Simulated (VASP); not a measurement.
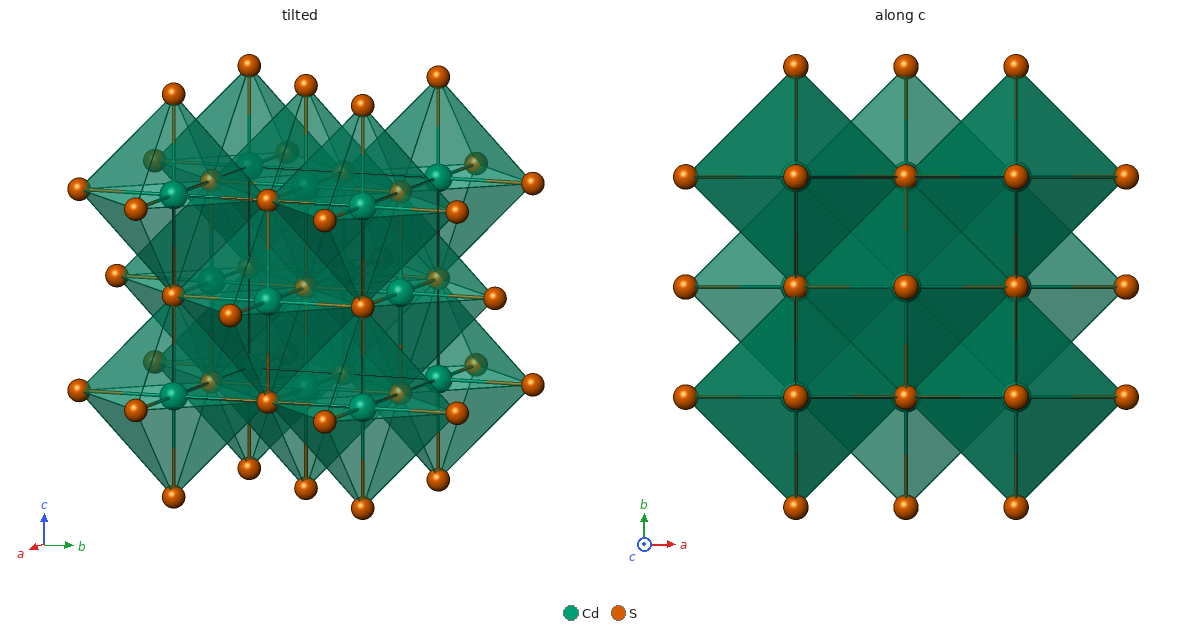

CdS, rock salt (NaCl type), space group Fm-3m (No. 225), a = 5.506 Å, b = 5.506 Å, c = 5.506 Å, α = 90.00°, β = 90.00°, γ = 90.00°. Shown here is a polyhedral view of the crystal, taken slightly off an axis and along the c axis. The conventional unit cell is outlined; an atom on or near a face, edge or corner is repeated at each equivalent position. Some atoms of the next cells are drawn as well. The cell is a structure listed in the Materials Project. Other forms of this composition are known.

One fixed geometry was run with a growing share of exact exchange in a hybrid functional. Alike in all runs: VASP 6.6.1; functional PBE0(alpha); VASP's PAW PBE potentials, release 64 (Cd, S); cutoff 520 eV; k mesh 4 × 4 × 4 on the run's cell of 2 atoms; occupations fermi-dirac, width 0.05 eV; no spin polarisation; no spin-orbit coupling.

```tsv
share of exact exchange	gap (eV)	pressure (GPa)
0.05	0.54	-0.2
0.10	0.87	-0.6
0.15	1.22	-1.0
0.20	1.56	-1.4
0.25	1.92	-1.8
0.30	2.28	-2.1
0.40	?	?
0.50	3.78	-3.4
```

> Fit a straight line to the gaps given and fill in the missing row.

The line is gap = 0.14 eV + 7.21 eV × share, which gives 3.03 eV at 0.40. The run gave 3.02 eV and a pressure of -2.8 GPa.

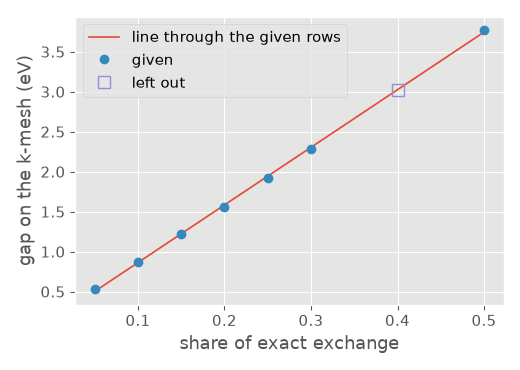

Gap against the share of exact exchange. Gaps are the least found among the computed k-points, which can miss the band edges.

Caveat: the k mesh is coarse (spacing up to 0.49 Å⁻¹), so the values aren't converged, least of all with exact exchange; the PAW data sets were made with another functional, which shifts forces and pressure a little.

Run times: 8 timed runs behind this (PBE0(alpha) single point; inputs of 2 atoms) took 71 s to 1.9 min of wall time each (median 98 s), on one MPI rank of Intel Xeon Platinum 8559C (Emerald Rapids). Launch command: `mpirun -np 1 vasp_std > vasp.out`. The hosts were shared with other jobs, which can slow a run.
